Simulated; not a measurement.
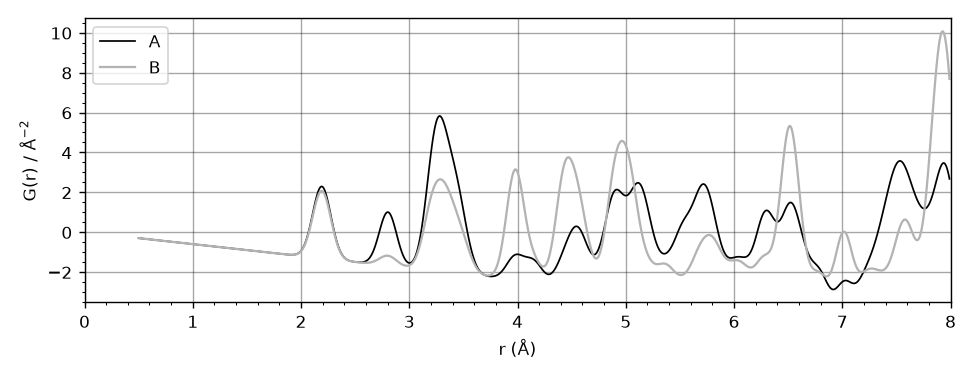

Two calculated pair distribution functions of the same structure of Sn2ClF3, one with X-ray weights (atomic numbers) and one with neutron weights (tabulated coherent scattering lengths, natural isotope mix where the element has one), both with peak width σ = 0.08 Å. Basis of the simulation: the input geometry of an electronic-structure calculation (not necessarily at equilibrium).

```yaml
crystal:
  lattice:
    - [7.95216, 0.00000, 0.00000]
    - [0.00000, 7.95216, 0.00000]
    - [0.00000, 0.00000, 7.95216]
  atoms:
    - { symbol: Sn, position: [0.09947, 0.90053, 0.40053] }
    - { symbol: Sn, position: [0.40053, 0.09947, 0.90053] }
    - { symbol: Sn, position: [0.90053, 0.40053, 0.09947] }
    - { symbol: Sn, position: [0.59947, 0.59947, 0.59947] }
    - { symbol: Sn, position: [0.56969, 0.06969, 0.43031] }
    - { symbol: Sn, position: [0.06969, 0.43031, 0.56969] }
    - { symbol: Sn, position: [0.43031, 0.56969, 0.06969] }
    - { symbol: Sn, position: [0.93031, 0.93031, 0.93031] }
    - { symbol: Cl, position: [0.25938, 0.25938, 0.25938] }
    - { symbol: Cl, position: [0.74062, 0.75938, 0.24062] }
    - { symbol: Cl, position: [0.75938, 0.24062, 0.74062] }
    - { symbol: Cl, position: [0.24062, 0.74062, 0.75938] }
    - { symbol: F, position: [0.37100, 0.88217, 0.37361] }
    - { symbol: F, position: [0.87100, 0.61783, 0.62639] }
    - { symbol: F, position: [0.62900, 0.38217, 0.12639] }
    - { symbol: F, position: [0.12900, 0.11783, 0.87361] }
    - { symbol: F, position: [0.38217, 0.12639, 0.62900] }
    - { symbol: F, position: [0.88217, 0.37361, 0.37100] }
    - { symbol: F, position: [0.61783, 0.62639, 0.87100] }
    - { symbol: F, position: [0.87361, 0.12900, 0.11783] }
    - { symbol: F, position: [0.62639, 0.87100, 0.61783] }
    - { symbol: F, position: [0.12639, 0.62900, 0.38217] }
    - { symbol: F, position: [0.37361, 0.37100, 0.88217] }
    - { symbol: F, position: [0.11783, 0.87361, 0.12900] }
```

Tell the X-ray curve from the neutron curve.

Answer. Curve A is the neutron PDF and B the X-ray PDF. The weight that changes most is that of Sn–Sn (first at 3.98 Å): 0.48 for X-rays, 0.10 for neutrons.

Give the weight with which each partial g(r) enters the total (Faber–Ziman weights, summing to 1).

Answer.
| pair | X-ray | neutron |
| --- | --- | --- |
| Sn–Sn | 0.48 | 0.10 |
| Sn–Cl | 0.16 | 0.16 |
| Sn–F | 0.26 | 0.28 |
| Cl–Cl | 0.01 | 0.06 |
| Cl–F | 0.04 | 0.21 |
| F–F | 0.04 | 0.19 |

Scattering lengths used: Sn 6.22 fm, Cl 9.58 fm, F 5.65 fm.

Run time: the PBEsol dynamics run behind this (24 atoms in its input) took 6 min of wall time on one thread of Arm Neoverse V1. Command: `dft run input.yaml --threads 1 --pin off --max-ram 3072MiB --backend cpu --events-out ev --progress --plain --runs-dir out`. The host was shared, and the program was a development build.
